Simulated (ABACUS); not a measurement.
**Geometry relaxation, with input and output: Ta (part 1 of 2)**

The run: geometry relaxation of Ta (P-1, 1 atom in the cell). Method and program: Kohn-Sham DFT of a periodic cell, BLYP, PseudoDojo NC SR 0.4.1 PBE standard, no spin polarisation (ABACUS 3.10.1).

The structure derives from an entry of the Crystallography Open Database. It belongs to a series of runs on one base structure; here: dispersion = none.

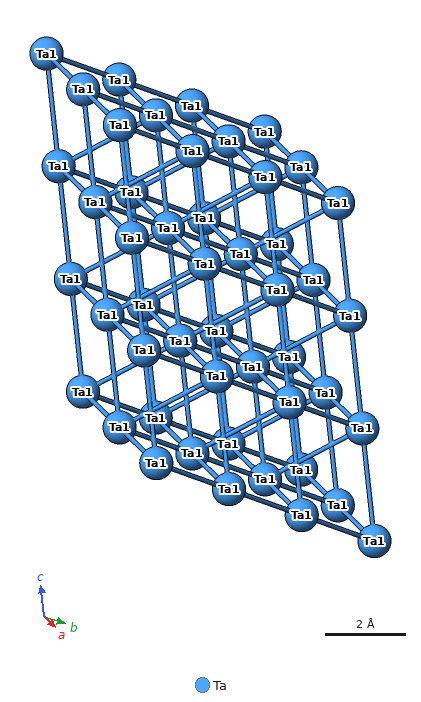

*The starting structure (ball-and-stick view of the cell of the calculation, repeated 2 × 3 × 3, seen slightly off an axis; atoms are numbered from 1 in the order of the input). An atom can appear more than once, as a periodic image.*

Near neighbours in the periodic cell (some may lie outside the picture): Ta has 8 Ta at 2.82 to 2.88 Å.

Results in brief:

| quantity | value |
| --- | --- |
| outcome | converged |
| space group (tolerance 0.01 Å) | P-1 (2) → Im-3m (229) |
| electrons treated | 13 |
| free energy | −1767.0797 eV |
| Fermi energy | 18.209 eV |
| gap on the k-point mesh | none (metallic) |
| pressure | 0.03 GPa |
| final volume | 18.71 Å³ |
| largest force (length of the vector) at the end | under 0.001 eV/Å |
| final cell | a = 2.897 Å, b = 2.897 Å, c = 2.896 Å, α = 109.46°, β = 109.47°, γ = 109.48° |
| hardware | 4 threads of Intel Xeon (Granite Rapids), 64 GiB of memory available, shared host |
| wall time | 29 s (CPU time 1.8 min) |
| peak memory | 0.4 GiB |

Points of doubt noted for this run: home made orbitals. Spin–orbit coupling is left out, which matters for Ta.

Input:
```python
"""Relaxation by an ASE optimiser with ABACUS as a small file-based calculator."""
import re
import subprocess
import numpy as np
from ase.calculators.calculator import Calculator, all_changes
from ase.filters import FrechetCellFilter
from ase.io import read
from ase.optimize import BFGS
from ase.stress import full_3x3_to_voigt_6_stress
from ase.units import Bohr, GPa

atoms = read("POSCAR")
atoms = atoms[(-atoms.numbers).argsort(kind="stable")]  # ABACUS lists atoms element by element
pseudo = {'Ta': 'Ta.upf'}
orbital = {'Ta': 'Ta_confined-atom_7au_3s2p2d1f.orb'}
magmoms = None
kmesh = [8, 8, 8]
params = {
    'suffix': 'Ta',
    'calculation': 'scf',
    'basis_type': 'lcao',
    'pseudo_dir': './',
    'orbital_dir': './',
    'symmetry': 1,
    'dft_functional': 'GGA_X_B88+GGA_C_LYP',
    'ecutwfc': 100,
    'pseudo_rcut': 7,
    'nspin': 1,
    'nbands': 11,
    'ks_solver': 'genelpa',
    'smearing_method': 'fd',
    'smearing_sigma': 0.00367493,
    'scf_thr': 1e-07,
    'scf_nmax': 100,
    'mixing_type': 'broyden',
    'mixing_beta': 0.7,
    'cal_force': 1,
    'cal_stress': 1,
    'out_mul': 1,
}


def write_input(atoms):
    symbols = atoms.get_chemical_symbols()
    elements = list(dict.fromkeys(symbols))
    lines = ["ATOMIC_SPECIES"] + [f"{e} {atoms.get_masses()[symbols.index(e)]:.4f} {pseudo[e]}" for e in elements]
    if orbital:
        lines += ["", "NUMERICAL_ORBITAL"] + [orbital[e] for e in elements]
    lines += ["", "LATTICE_CONSTANT", f"{1 / Bohr:.10f}", "", "LATTICE_VECTORS"]
    lines += [" ".join(f"{x:.10f}" for x in v) for v in atoms.cell]
    lines += ["", "ATOMIC_POSITIONS", "Direct"]
    for e in elements:
        lines += ["", e, "0.0", str(symbols.count(e))]
        for i, p in enumerate(atoms.get_scaled_positions(wrap=False)):
            if symbols[i] == e:
                mag = "" if magmoms is None else " mag " + " ".join(str(x) for x in (magmoms[i] if isinstance(magmoms[i], list) else [magmoms[i]]))
                lines.append(" ".join(f"{x:.10f}" for x in p) + " 1 1 1" + mag)
    open("STRU", "w").write("\n".join(lines) + "\n")
    open("KPT", "w").write("K_POINTS\n0\nGamma\n%d %d %d 0 0 0\n" % tuple(kmesh))
    open("INPUT", "w").write("INPUT_PARAMETERS\n" + "".join(f"{k:<20s}{v}\n" for k, v in params.items()))


class Abacus(Calculator):
    implemented_properties = ["energy", "free_energy", "forces", "stress"]

    def calculate(self, atoms=None, properties=("energy",), system_changes=all_changes):
        super().calculate(atoms, properties, system_changes)
        write_input(self.atoms)
        subprocess.run(['mpirun', '-np', '4', 'abacus'], check=True)
        log = open("OUT.Ta/running_scf.log").read()
        if "charge density convergence is achieved" not in log:
            raise RuntimeError("SCF not converged")
        rows = lambda title, n: np.array([l.split()[-3:] for l in log.split(title)[-1].split("\n")[2:2 + n]], float)
        energy = float(re.findall(r"FINAL_ETOT_IS (\S+)", log)[-1])
        stress = -rows("TOTAL-STRESS", 3) / 10 * GPa  # ABACUS prints kbar, compression positive
        self.results = dict(energy=energy, free_energy=energy, forces=rows("TOTAL-FORCE", len(self.atoms)), stress=full_3x3_to_voigt_6_stress(stress))


atoms.calc = Abacus()
opt = BFGS(FrechetCellFilter(atoms), logfile="opt.log", trajectory="relax.traj")
print("optimiser converged:", opt.run(fmax=0.01, steps=60))
```

File POSCAR:
```
Ta
1.0
   -1.7138403400      1.6638007000      1.6059510000
    1.6932035700     -1.6823021200      1.6038156500
    1.6862236500      1.6546854300     -1.6244524300
Ta
1
Direct
    0.0000000000      0.0000000000      0.0000000000
```

File INPUT:
```
INPUT_PARAMETERS
suffix              Ta
calculation         scf
basis_type          lcao
pseudo_dir          ./
orbital_dir         ./
symmetry            1
dft_functional      GGA_X_B88+GGA_C_LYP
ecutwfc             100
pseudo_rcut         7
nspin               1
nbands              11
ks_solver           genelpa
smearing_method     fd
smearing_sigma      0.00367493
scf_thr             1e-07
scf_nmax            100
mixing_type         broyden
mixing_beta         0.7
cal_force           1
cal_stress          1
out_mul             1
```

File STRU:
```
ATOMIC_SPECIES
Ta 180.9479 Ta.upf

NUMERICAL_ORBITAL
Ta_confined-atom_7au_3s2p2d1f.orb

LATTICE_CONSTANT
1.8897261258

LATTICE_VECTORS
-1.6723826118 1.6724387158 1.6723178128
1.6725591293 -1.6722637784 1.6722198556
1.6723618591 1.6721254078 -1.6721847549

ATOMIC_POSITIONS
Direct

Ta
0.0
1
0.0000000000 0.0000000000 0.0000000000 1 1 1
```

File KPT:
```
K_POINTS
0
Gamma
8 8 8 0 0 0
```

Launch command:
```bash
OMP_NUM_THREADS=1 python run_abacus.py > log
```

What the program printed:
```
ABACUS v3.10.1

               Atomic-orbital Based Ab-initio Computation at UStc

 ------------------------------------------------------------------------------------

 READING GENERAL INFORMATION
                           global_out_dir = OUT.Ta/
                           global_in_card = INPUT
                               pseudo_dir = ./
                              orbital_dir = ./
                                    DSIZE = 4
                                    GSIZE = 1

 READING UNITCELL INFORMATION
                                    ntype = 1
                  lattice constant (Bohr) = 1.88973
              lattice constant (Angstrom) = 1

 READING ATOM TYPE 1
                               atom label = Ta
                      L=0, number of zeta = 3
                      L=1, number of zeta = 2
                      L=2, number of zeta = 2
                      L=3, number of zeta = 1
             number of atom for this type = 1

                        TOTAL ATOM NUMBER = 1
DIRECT COORDINATES
    atom                   x                   y                   z     mag                  vx                  vy                  vz
taud_Ta1            0.0000000000        0.0000000000        0.0000000000  0.0000        0.0000000000        0.0000000000        0.0000000000

                          Volume (Bohr^3) = 126.249
                             Volume (A^3) = 18.7082

 Lattice vectors: (Cartesian coordinate: in unit of a_0)
             -1.67238            +1.67244            +1.67232
             +1.67256            -1.67226            +1.67222
             +1.67236            +1.67213            -1.67218
 Reciprocal vectors: (Cartesian coordinate: in unit of 2 pi/a_0)
         +9.23064e-06           +0.298981           +0.298979
            +0.298958        -1.00394e-05           +0.298979
            +0.298973           +0.298994        -3.14182e-05
 The esolver type has been set to : ksdft_lcao

                PAO radial cut off (Bohr) = 7

 Read in pseudopotential file is Ta.upf
                     pseudopotential type = NC
          exchange-correlation functional = PBE
                 nonlocal core correction = 1
                        valence electrons = 13
                                     lmax = 3
                           number of zeta = 4
                     number of projectors = 8
                           L of projector = 0
                           L of projector = 0
                           L of projector = 1
                           L of projector = 1
                           L of projector = 2
                           L of projector = 2
                           L of projector = 3
                           L of projector = 3
 XC functional updated to : GGA_X_B88+GGA_C_LYP
          exchange-correlation functional = GGA_X_B88+GGA_C_LYP
     initial pseudo atomic orbital number = 10

 SETUP THE ELECTRONS NUMBER
            electron number of element Ta = 13
      total electron number of element Ta = 13
            AUTOSET number of electrons:  = 13
                           occupied bands = 7
                                   NLOCAL = 26
                                   NBANDS = 11
                                   NBANDS = 11
                                   NLOCAL = 26

%%%%%%%%%%%%%%%%%%%%%%%%%%%%%%%%%%%%%%%%%%%%%%%%%%%%%%%%%%%%%%%%%%%%%%%%%%%%%%%%%%%%%%%%%%%%%%%%%%%%%%%%%%
 Warning: the number of valence electrons in pseudopotential > 5 for Ta: [Xe] 4f14 5d3 6s2
 Pseudopotentials with additional electrons can yield (more) accurate outcomes, but may be less efficient.
 If you're confident that your chosen pseudopotential is appropriate, you can safely ignore this warning.
%%%%%%%%%%%%%%%%%%%%%%%%%%%%%%%%%%%%%%%%%%%%%%%%%%%%%%%%%%%%%%%%%%%%%%%%%%%%%%%%%%%%%%%%%%%%%%%%%%%%%%%%%%

 SETUP THE PLANE WAVE BASIS
 energy cutoff for charge/potential (unit:Ry) = 400
            fft grid for charge/potential = [ 36, 36, 36 ]
                        fft grid division = [ 3, 3, 3 ]
        big fft grid for charge/potential = [ 12, 12, 12 ]
                                     nbxx = 432
                                     nrxx = 11664

 SETUP PLANE WAVES FOR CHARGE/POTENTIAL
                    number of plane waves = 17117
                         number of sticks = 905

 PARALLEL PW FOR CHARGE/POTENTIAL
     PROC   COLUMNS(POT)             PW
        1            226           4279
        2            226           4279
        3            226           4279
        4            227           4280
 --------------- sum -------------------
        4            905          17117
                            number of |g| = 3814
                                  max |g| = 36.1201
                                  min |g| = 0.178766

----------- Double Check Mixing Parameters Begin ------------
mixing_type: broyden
mixing_beta: 0.7
mixing_gg0: 1
mixing_gg0_min: 0.1
mixing_ndim: 8
----------- Double Check Mixing Parameters End ------------

 LATTICE VECTORS: (CARTESIAN COORDINATE: IN UNIT OF A0)
             -1.67238            +1.67244            +1.67232
             +1.67256            -1.67226            +1.67222
             +1.67236            +1.67213            -1.67218
                       right hand lattice = 1
                                   NORM_A = 2.89665
                                   NORM_B = 2.89659
                                   NORM_C = 2.89638
                           ALPHA (DEGREE) = 109.463
                           BETA  (DEGREE) = 109.472
                           GAMMA (DEGREE) = 109.476

 The lattice vectors have been changed (STRU_SIMPLE.cif)

(for optimal symmetric configuration:)
                             BRAVAIS TYPE = 14
                     BRAVAIS LATTICE NAME = 14. Triclinic cell
                                    ibrav = 14
                                    IBRAV = 14
                                  BRAVAIS = TRICLINIC CELL
                       LATTICE CONSTANT A = 8.19313
                                B/A RATIO = 0.353546
                                C/A RATIO = 0.577351
                               COS(ALPHA) = 7.53997e-05
                                COS(BETA) = 0.288762
                               COS(GAMMA) = 0.942808
Original cell was already a primitive cell.
                        ROTATION MATRICES = 2
              PURE POINT GROUP OPERATIONS = 2
                   SPACE GROUP OPERATIONS = 2
                                       C2 = 0
                                       C3 = 0
                                       C4 = 0
                                       C6 = 0
                                       S1 = 0
                                       S3 = 0
                                       S4 = 0
                                       S6 = 0
                              POINT GROUP = S_2
                                       C2 = 0
                                       C3 = 0
                                       C4 = 0
                                       C6 = 0
                                       S1 = 0
                                       S3 = 0
                                       S4 = 0
                                       S6 = 0
               POINT GROUP IN SPACE GROUP = S_2

 SETUP K-POINTS
                                    nspin = 1
                   Input type of k points = Monkhorst-Pack(Gamma)
                                   nkstot = 512
                       right hand lattice = 1
(for reciprocal lattice: )
                             BRAVAIS TYPE = 14
                     BRAVAIS LATTICE NAME = 14. Triclinic cell
                                    ibrav = 14
                       right hand lattice = 1
(for k-lattice: )
                             BRAVAIS TYPE = 13
                     BRAVAIS LATTICE NAME = 13. Monoclinic A (base-center)
                                    ibrav = 13
                       right hand lattice = 1
                        ROTATION MATRICES = 2
                               nkstot_ibz = 260
K-POINTS REDUCTION ACCORDING TO SYMMETRY
     IBZ    DIRECT_X    DIRECT_Y    DIRECT_Z  WEIGHT  ibz2bz
       1  0.00000000  0.00000000  0.00000000  0.0020       0
       2  0.12500000  0.00000000  0.00000000  0.0039       1
       3  0.25000000  0.00000000  0.00000000  0.0039       2
       4  0.37500000  0.00000000  0.00000000  0.0039       3
       5  0.50000000  0.00000000  0.00000000  0.0020       4
       6  0.00000000  0.12500000  0.00000000  0.0039       8
       7  0.12500000  0.12500000  0.00000000  0.0039       9
       8  0.25000000  0.12500000  0.00000000  0.0039      10
       9  0.37500000  0.12500000  0.00000000  0.0039      11
      10  0.50000000  0.12500000  0.00000000  0.0039      12
      11  0.37500000 -0.12500000  0.00000000  0.0039      13
      12  0.25000000 -0.12500000  0.00000000  0.0039      14
      13 -0.12500000  0.12500000  0.00000000  0.0039      15
      14  0.00000000  0.25000000  0.00000000  0.0039      16
      15  0.12500000  0.25000000  0.00000000  0.0039      17
      16  0.25000000  0.25000000  0.00000000  0.0039      18
      17  0.37500000  0.25000000  0.00000000  0.0039      19
      18  0.50000000  0.25000000  0.00000000  0.0039      20
      19  0.37500000 -0.25000000  0.00000000  0.0039      21
      20 -0.25000000  0.25000000  0.00000000  0.0039      22
      21 -0.12500000  0.25000000  0.00000000  0.0039      23
      22  0.00000000  0.37500000  0.00000000  0.0039      24
      23  0.12500000  0.37500000  0.00000000  0.0039      25
      24  0.25000000  0.37500000  0.00000000  0.0039      26
      25  0.37500000  0.37500000  0.00000000  0.0039      27
      26  0.50000000  0.37500000  0.00000000  0.0039      28
      27 -0.37500000  0.37500000  0.00000000  0.0039      29
      28 -0.25000000  0.37500000  0.00000000  0.0039      30
      29 -0.12500000  0.37500000  0.00000000  0.0039      31
      30  0.00000000  0.50000000  0.00000000  0.0020      32
[... 230 further k points ...]

                               nkstot now = 260
[... K-POINTS DIRECT COORDINATES: 260 rows ...]

           k-point number in this process = 260
       minimum distributed K point number = 260
[... stars of the k points ...]

[... K-POINTS CARTESIAN COORDINATES: 260 rows ...]

[... K-POINTS DIRECT COORDINATES: 260 rows ...]

 SETUP PLANE WAVES FOR WAVE FUNCTIONS
     energy cutoff for wavefunc (unit:Ry) = 100
              fft grid for wave functions = [ 36, 36, 36 ]
                    number of plane waves = 3463
                         number of sticks = 311

 PARALLEL PW FOR WAVE FUNCTIONS
     PROC   COLUMNS(POT)             PW
        1             77            865
        2             78            866
        3             78            866
        4             78            866
 --------------- sum -------------------
        4            311           3463

 SET NONLOCAL PSEUDOPOTENTIAL PROJECTORS
 max number of nonlocal projetors among all species is 8

 -------------------------------------------
 SELF-CONSISTENT
 -------------------------------------------

 SETUP SEARCHING RADIUS FOR PROGRAM TO SEARCH ADJACENT ATOMS
                  longest orb rcut (Bohr) = 7
   longest nonlocal projector rcut (Bohr) = 2.3
                     search radius (Bohr) = 18.6
              searching radius is (Bohr)) = 18.6
         searching radius unit is (Bohr)) = 1.89
                         PeriodicBoundary = 1
                        Radius(unit:lat0) = 9.84
                                   glayer = [ 6, 6, 6 ]
                             glayer_minus = [ 5, 5, 5 ]
```
